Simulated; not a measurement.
HoTaO$_{4}$

```xyz
6
Lattice="3.5178 0.0000 0.0000 0.0000 3.5178 0.0000 0.0000 0.0000 5.1511" Properties=species:S:1:pos:R:3 pbc="T T T"
Ta    1.7589    1.7589    0.0000
Ho    0.0000    0.0000    2.5756
O     1.7589    0.0000    1.1674
O     0.0000    1.7589    3.9837
O     0.0000    1.7589    1.1674
O     1.7589    0.0000    3.9837
```

Space group P4/mmm; a structure from a database of computed crystals, not necessarily the ambient phase; computed pressure about 17 GPa in this cell; the SCF solution may not be the lowest one; no Hubbard U on the f states and no spin–orbit coupling; the program warned that a lower state may break the symmetry; spin-polarised.

All numbers below come from Kohn-Sham DFT of a periodic cell, PBE, built-in PAW.

In a PAW calculation such maps are meaningful between the atoms, not at the nuclei.

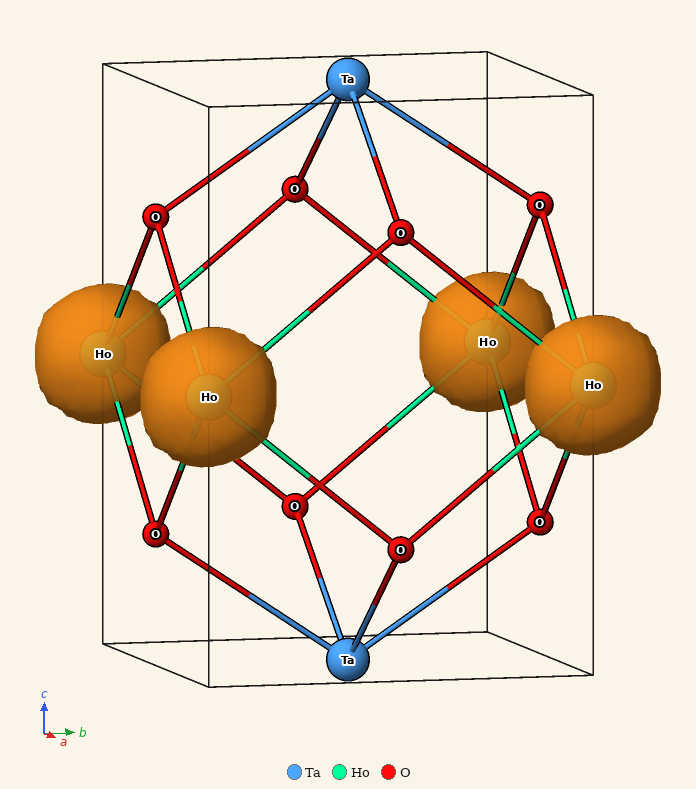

Figure 1. Isosurfaces of the spin density (up minus down) at +1 (orange) and −1 e/Å³ (purple), seen slightly off an axis. Sticks mark near contacts.

Where is the spin, and how is it ordered?

Answer. The spin density sits on Ho: +3.9 μB in one cell of 6 atoms: parallel moments, as they must be, since the calculation's own cell holds one magnetic site. The cell of the calculation (6 atoms) carries 4.0 μB of net spin moment. Only one sign reaches the isovalue.

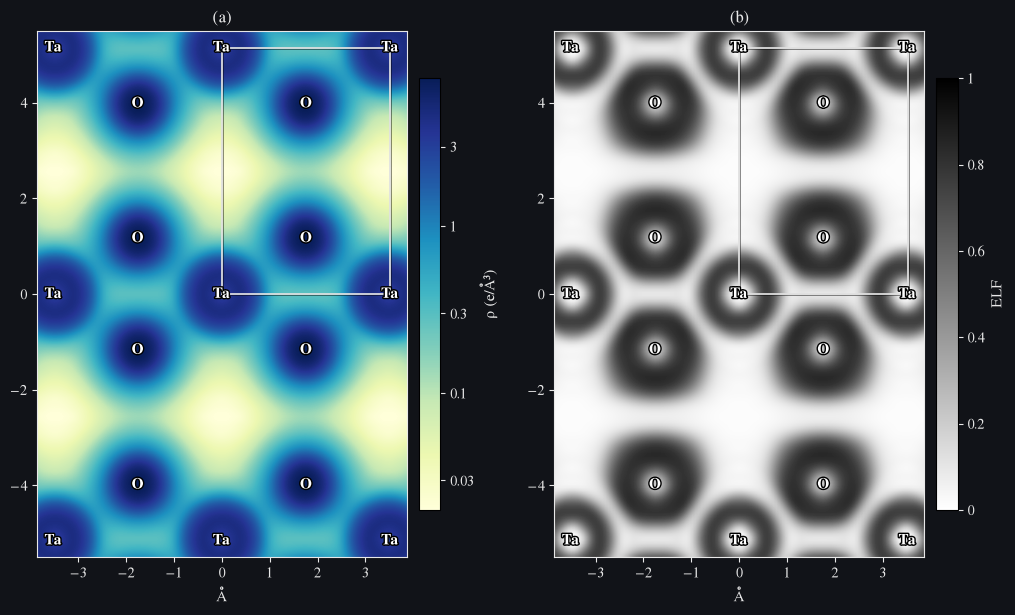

Figure 2. (a) valence pseudo-density; (b) ELF on the (100) plane of the conventional cell.

Read the bonding off the picture.

Answer.
- The plane passes through Ta and O nuclei.
- Ta–O (2.11 Å): ρ is about 0.67 e/Å³ halfway; the ELF peaks at about 0.85 in the valence shell of O, 0.6 Å from its nucleus, and drops to about 0.20 between the two atoms (no shared electron pair shows on this line).
- Between the atoms the lowest density in this plane is 0.02 e/Å³.
- The features right at Ta lie inside the PAW spheres, where the map follows smoothed inner orbitals and isn't to be read closely.

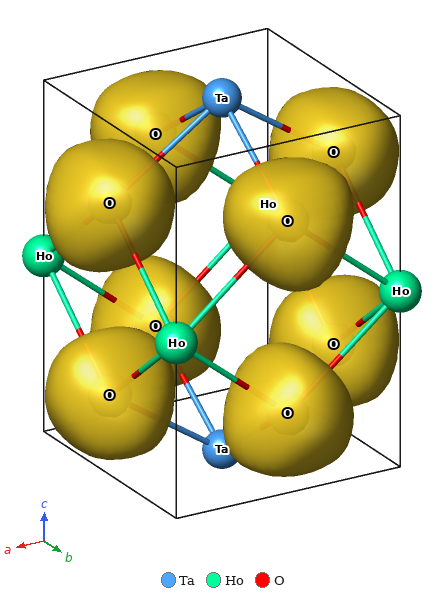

Figure 3. Isosurface of the ELF at 0.6 (yellow), seen at an oblique angle. Only the valence region is drawn (cores and ρ < 0.01 e/Å³ removed). Sticks mark near contacts.

Describe the localisation domains.

Answer. The surface consists of four regions wrapped around O (the valence shell of each), counted in one cell of 6 atoms. Any copies at cell faces, edges or corners count once. Profiles from the grid: Ho–O (2.25 Å): the ELF peaks at about 0.85 in the valence shell of O, 0.6 Å from its nucleus, and drops to about 0.15 between the two atoms: no localised pair shows between them.

Run time: the PBE single point behind this (6 atoms in its input) took 85 s of wall time on 2 threads of Intel Xeon at 2.5 GHz (Skylake/Cascade Lake), with a peak memory of 0.52 GiB. Command: `dft run input.yaml --threads 2 --pin off --max-ram 5120MiB --backend cpu --events-out ev --progress --plain --runs-dir out`. The host was shared, so the time is rough. The program was a development build.
